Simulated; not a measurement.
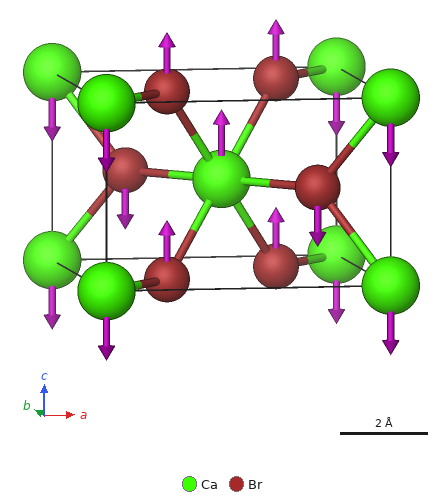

Phonons of a crystal of CaBr2, space group Pnnm (No. 58), at the zone centre. The optical levels lie at 24, 51, 53, 60, 64, 90, 91, 118, 147, 154, 155, 168, 171, 195, 200 cm⁻¹. One mode is drawn. Displacements are drawn as purple arrows; their common scale and sign are arbitrary. The picture is a ball-and-stick view of the cell of the calculation, seen slightly off an axis.

Computed with DFT PBE, scalar-relativistic, plane waves, PAW. Set-up: plane-wave cutoff 420 eV; k-point mesh 4 × 4 × 6; occupations gaussian; smearing width 0.05 eV; no spin polarisation.

Frequencies are those without the non-analytic (LO–TO) term.

Q: To which level does it belong?

A: The level at 53 cm⁻¹. This is the A_u mode, optical level 3 of 15, counted from below, silent by symmetry (neither infrared- nor Raman-active). All motion is along c; atoms of one kind move against one another, with no net shift of any sublattice; it mainly bends the Br–Ca bonds; the kinetic energy is shared as Br 76 %, Ca 24 %.

The PBE phonon run behind this took 68 s on 2 threads of Arm Neoverse V2, with a peak memory of 0.59 GiB. Launch command: `dft run input.yaml --threads 2 --pin off --max-ram 5120MiB --backend cpu --events-out ev --progress --plain --runs-dir out`. The host was shared, and the program was a development build.
